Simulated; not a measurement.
A series of calculations on NbTe$_{2}$

Part 1: Relaxation

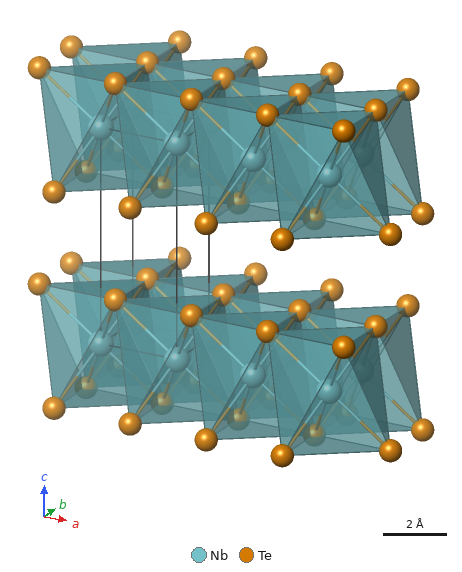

This is the input geometry for a relaxation of a crystal of NbTe₂ (set up in P-3m1). Style: polyhedral. Shown: the cell of the calculation, repeated 3 × 1 × 1 with one cell outlined, slightly off an axis.

Case: equal strain along all axes, cell held, atoms relaxed: -3.0 %.

Method: DFT PBE, scalar-relativistic, plane waves, PAW.

Input file:
```yaml
crystal:
  lattice:
    - [3.5735536609, 0.0, 0.0]
    - [-1.7867768304, 3.0947882521, 0.0]
    - [0.0, 0.0, 7.0907893057]
  atoms:
    - { symbol: Nb, position: [0.0, 0.0, 0.0] }
    - { symbol: Te, position: [0.6666666667, 0.3333333333, 0.7412096745] }
    - { symbol: Te, position: [0.3333333333, 0.6666666667, 0.2587903255] }
basis:
  ecutwfc: 420
kpoints:
  mp_grid: { grid: [15, 15, 6] }
hamiltonian:
  xc: pbe
scf:
  occupations: { method: gaussian, width: 0.1 }
output:
  forces: true
  stress: true
  eigenvalues: true
relax:
  adjacent_minimum: "off"
  f_tol: 0.008
  max_steps: 40
```

Command:
```bash
dft run input.yaml --threads 1 --pin off --max-ram 1331MiB --backend cpu --events-out ev --progress --plain --runs-dir out
```

> Predict the outcome.

The largest moves, 0.048 Å, are those of Te2 and Te3. Te2 goes along −c. Nb stays in place. The cell doesn't change. Near-neighbour distances that change, for instance: Nb1–Te2 2.761 → 2.793 Å. The space group stays P-3m1 (No. 164). The energy falls by 9.0 meV per atom in 2 accepted moves (3 points after the start). The largest force component goes from 0.57 to 0.0014 eV/Å. The line search rejected the trial step at point 1 of the run, counted from 0. The run took roughly 19 core-seconds on a shared host.

History of the run:

```tsv
step	E − E(0), meV/atom	largest force component, eV/Å	note
0	0.00	0.5729	
1	33.06	1.1200	rejected
2	-8.95	0.0346	
3	-8.98	0.0014
```

Part 2: Relaxation

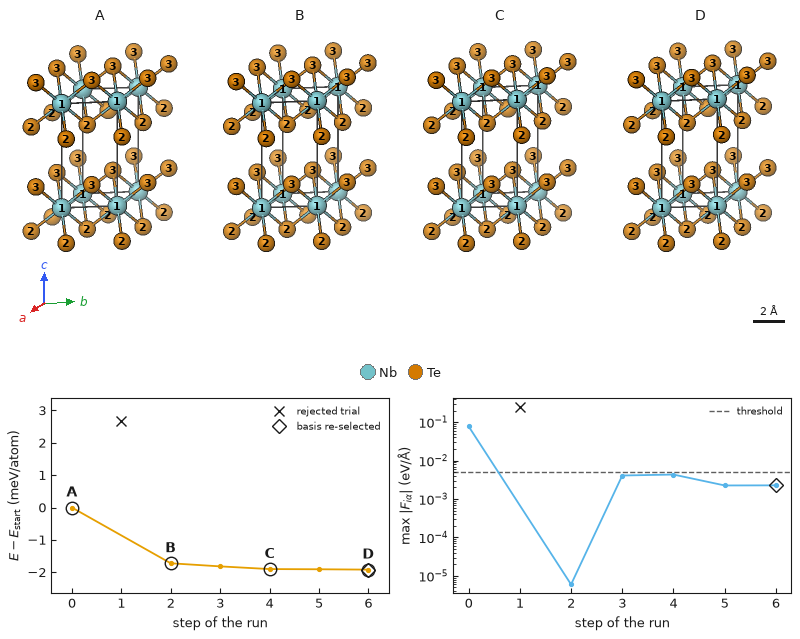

Frames of a relaxation of solid NbTe$_{2}$ (set up in P-3m1), marked on the history of the run. Style: ball-and-stick. Shown: the cell of the calculation, slightly off an axis.

Theory: DFT PBE, scalar-relativistic, plane waves, PAW.

Input file:
```yaml
crystal:
  lattice:
    - [3.7204640793, 0.0, 0.0]
    - [-1.8602320397, 3.2220164065, 0.0]
    - [0.0, 0.0, 7.1482664684]
  atoms:
    - { symbol: Nb, position: [0.0, 0.0, 0.0], spin: -0.19 }
    - { symbol: Te, position: [0.66666667, 0.33333333, 0.74563223] }
    - { symbol: Te, position: [0.33333333, 0.66666667, 0.25436777] }
basis:
  ecutwfc: 420
kpoints:
  mp_grid: { grid: [15, 15, 6] }
hamiltonian:
  xc: pbe
scf:
  occupations: { method: gaussian, width: 0.1 }
output:
  forces: true
  stress: true
  eigenvalues: true
  populations: true
magnetization:
  spin_polarized: true
relax:
  adjacent_minimum: "off"
  f_tol: 0.005
  max_steps: 80
  cell: { stress_tol: 0.05 }
```

Command:
```bash
dft run input.yaml --threads 1 --pin off --max-ram 1331MiB --backend cpu --events-out ev --progress --plain --runs-dir out
```

What happens along the run?

Answer. The energy falls by 1.9 meV per atom in 4 accepted moves (6 points after the start). Largest force component: 0.077 eV/Å at the start, 0.0023 eV/Å at the end. The pressure goes from −0.25 to 0.01 GPa. The line search rejected the trial step at point 1 of the run, counted from 0. The SCF was repeated once at an unchanged geometry on a basis and grid sized afresh for the cell, which shifted the energy by less than 0.05 meV per atom at most. The largest moves relative to the cell, 0.017 Å, are those of Te2 and Te3. Te3 goes along −c. Nb stays in place. The volume changes by +0.3 %, with a = b 3.720 → 3.684 Å (−1.0 %), c 7.148 → 7.310 Å (+2.3 %). The space group stays P-3m1 (No. 164). The program noted that the starting moments weren't kept. From step 0 to 2: volume −1.1 %, energy −1.7 meV per atom. From step 2 to 4: Te atoms move most (0.02 Å), volume +1.0 %, energy −0.2 meV per atom. From step 4 to 6: volume +0.4 %, energy 0.0 meV per atom.

```tsv
step	E − E(0), meV/atom	largest force component, eV/Å	pressure, GPa	volume, Å³/atom	note
0	0.00	0.0775	-0.25	28.563	
1	2.66	0.2532	-0.03	27.560	rejected
2	-1.72	0.0000	0.04	28.250	
3	-1.82	0.0041	0.05	28.322	
4	-1.90	0.0043	-0.01	28.525	
5	-1.91	0.0023	0.01	28.641	
6	-1.92	0.0023	0.01	28.641	same geometry, new basis
```

Part 3: Series

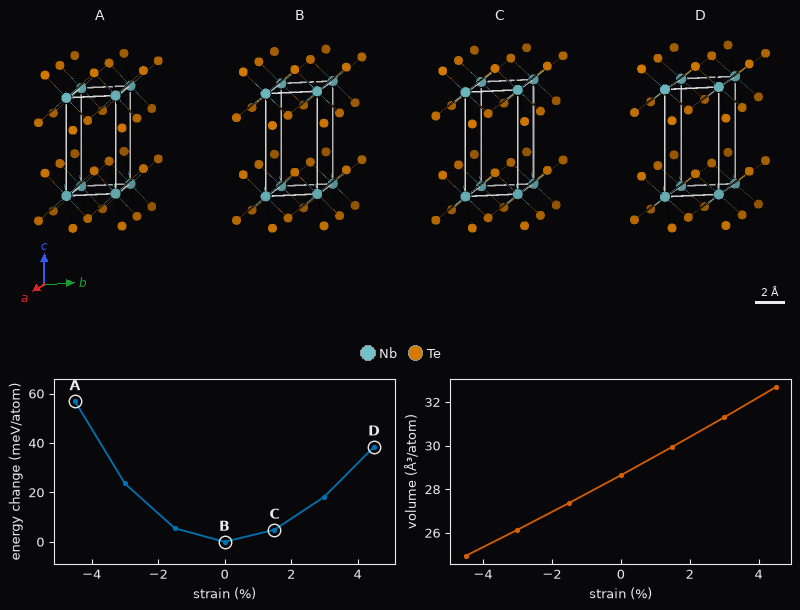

Members of a series of calculations on crystalline NbTe₂ (set up in P-3m1), marked on the first curve. The picture is a ball-and-stick view of the cell of the calculation, seen slightly off an axis.

These are results of DFT PBE, scalar-relativistic, plane waves, PAW, not measurements. Set-up: plane-wave cutoff 420 eV; k-point mesh 15 × 15 × 6; occupations gaussian; smearing width 0.1 eV; no spin polarisation.

**Describe the series.**

Equal strain along all axes, cell held, atoms relaxed. A (strain −4.5 %): energy change 56.9 meV/atom, volume 24.95 Å³ per atom. B (strain 0.0 %): energy change 0.0 meV/atom, volume 28.64 Å³ per atom. C (strain 1.5 %): energy change 4.9 meV/atom, volume 29.95 Å³ per atom. D (strain 4.5 %): energy change 38.6 meV/atom, volume 32.68 Å³ per atom. The rest compares A with D. Cell: a = b 3.518 → 3.850 Å (+9.4 %), c 6.981 → 7.639 Å (+9.4 %). Volume +31.0 %. Near-neighbour distances before and after: Nb–Te 2.782 → 2.844 Å.
